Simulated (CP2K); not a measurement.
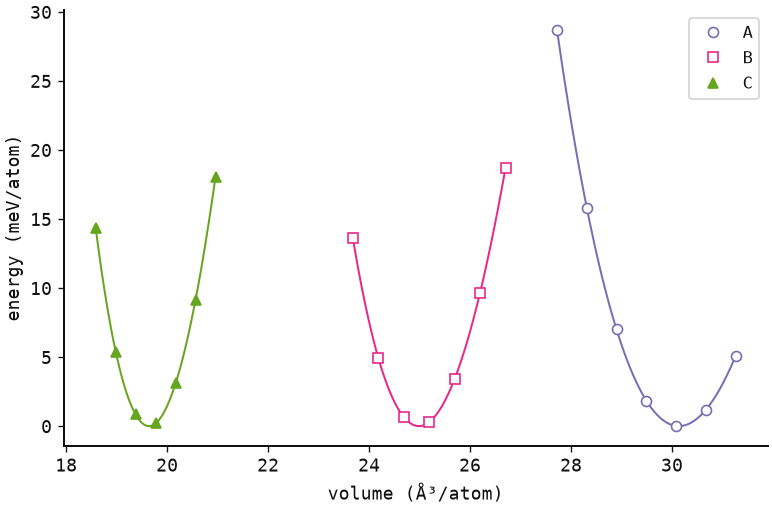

The figure shows the energy against volume, with one curve for each compound, for EuCd₂As₂, EuMg₂Sb₂ and EuZn₂P₂ (all in space group P-3m1 (No. 164)). The labels are replaced by letters.

Method: DFT in Gaussian orbitals with a plane-wave density, collinear spins; energies at scaled volumes of the given cell, shape and fractions fixed, counted from the fit's minimum, third-order Birch-Murnaghan fit (CP2K 2026.2). Level: PBEsol, collinear spin.

occupations Fermi–Dirac; smearing width 0.05 eV; potentials GTH PBE with UZH DZVP basis.

Which letter stands for which compound?

A: EuMg2Sb2; B: EuCd2As2; C: EuZn2P2.

Keep in mind: shape and atomic fractions are frozen while scaling, which makes layered, chain and framework solids too stiff.

Timing: 3 timed runs behind this (PBEsol equation of state; inputs of 5 atoms) took 12 to 26 min of wall time each, on 4 threads of various Arm Neoverse and Intel Xeon processors. The hosts were shared, so the times are rough.
